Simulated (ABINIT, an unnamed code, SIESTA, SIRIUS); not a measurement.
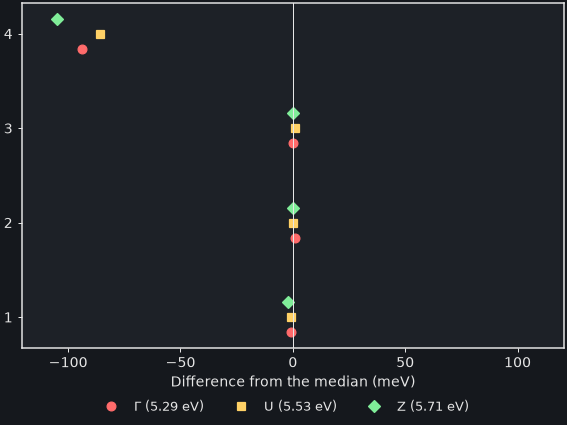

Lowest conduction level at each named k point, counted from the valence-band top at Γ, for CaCl2, space group Pnnm (No. 58), 6 atoms in the cell; a = 6.24 Å, b = 6.43 Å, c = 4.20 Å, α = 90.00°, β = 90.00°, γ = 90.00°. Four programs ran PBEsol (no spin polarisation, no spin-orbit coupling) on the same cell and 5×4×6 k mesh. The plot shows each result less the median of the plane-wave and all-electron runs, which the legend gives. In reduced coordinates of the cell that was run, U is (0, 0.5, 0.5) and Z is (0, 0.5, 0).

Q: The programs are ABINIT, the unnamed code, SIESTA and SIRIUS LAPW. Which number lies farthest out, and which program is it likely to be?

A: Number 4, off by −105 meV at Z; it is SIESTA (local basis). The numbers: 1 the unnamed code; 2 ABINIT; 3 SIRIUS LAPW; 4 SIESTA.

The plane-wave and all-electron programs (unnamed code, SIRIUS LAPW and ABINIT) agree within 3 meV at these points. SIESTA departs by up to −105 meV (at Z). At a point that isn't plotted the departure is larger: −139 meV for SIESTA at X.

| program | kind | valence electrons | Γ (eV) | U (eV) | Z (eV) |
| --- | --- | --- | --- | --- | --- |
| unnamed code | plane waves | 48 | 5.291 | 5.524 | 5.710 |
| ABINIT | plane waves | 48 | 5.293 | 5.525 | 5.712 |
| SIRIUS LAPW | all-electron | – | 5.292 | 5.526 | 5.712 |
| SIESTA | local basis | 48 | 5.198 | 5.439 | 5.607 |

Settings. Unnamed-code PAW, 420 eV cutoff, Fermi-Dirac smearing of 0.05 eV (unnamed code). JTH PAW PBE v2.0, 680 eV cutoff, Fermi-Dirac smearing of 0.05 eV (ABINIT). all-electron FP-LAPW, Fermi-Dirac smearing of 0.05 eV (SIRIUS). PseudoDojo 0.4 standard (PBEsol files), Fermi-Dirac smearing of 0.05 eV (SIESTA 5.4.2).

LDA, GGA and most meta-GGA functionals understate gaps. The unnamed code and ABINIT: the PAW data sets were made with another functional. SIESTA: the basis of atomic orbitals isn't converged, which shifts gaps and empty levels.

Wall times with 6 atoms in the input: PBEsol band structure in the unnamed code, 47 s on 2 threads. Time covers all that its run computed. The hosts were shared, and the unnamed code was a development build.
